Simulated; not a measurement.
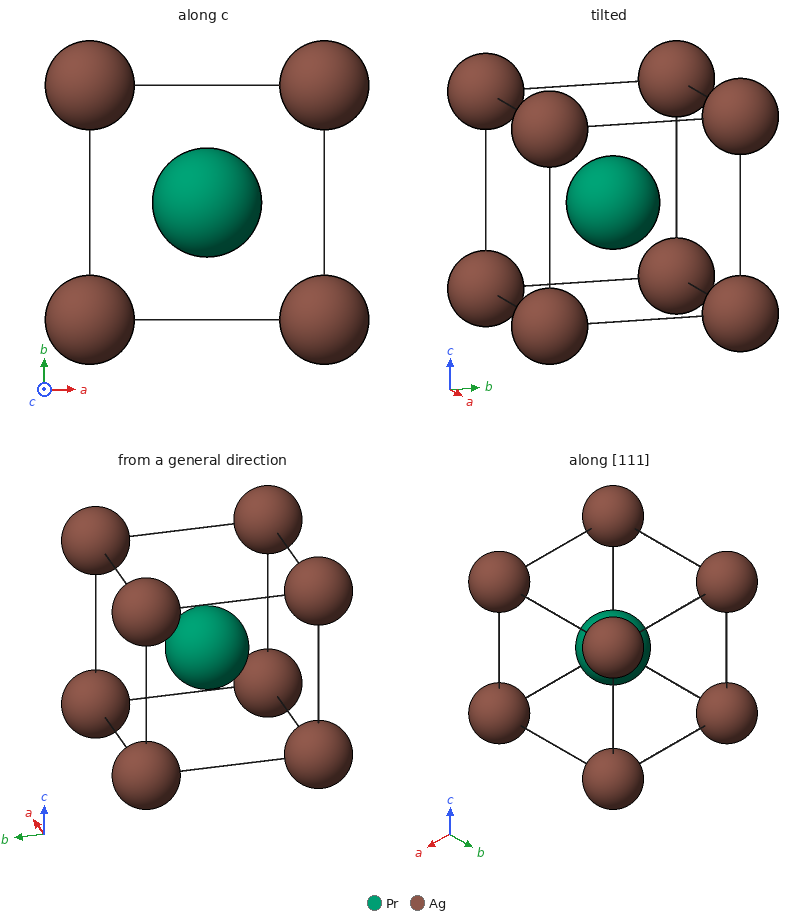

The crystal in a spheres-only representation, seen along the c axis, slightly off an axis, from a general direction and along [111]. The wireframe shows the conventional unit cell.

Unit-cell dimensions: a = 4.07 Å, b = 4.07 Å, c = 4.07 Å, α = 90.00°, β = 90.00°, γ = 90.00°.

> Find the formula by counting the atoms in the cell.

PrAg. The cell holds 1 Pr, 1 Ag, counting shared atoms by their share.

> What space-group symmetry does the structure have?

Pm-3m (No. 221), with Pr on 1b and Ag on 1a.

> Which known structure type is this?

Caesium chloride (CsCl, B2) type.

The initial geometry was a structure as deposited in the Crystallography Open Database. The cell was then strained or its atoms displaced on purpose. A calculation with the program used it as input.

At this level of theory the cell isn't at rest (stretched, at -8 GPa), so its distances can differ from those at equilibrium, the more so the softer the solid.

The run behind this (2 atoms in its input) took 4.4 s of wall time on one thread of Arm Neoverse V1, with a peak memory of 0.36 GiB. The host was shared with other jobs. The program was a development build.
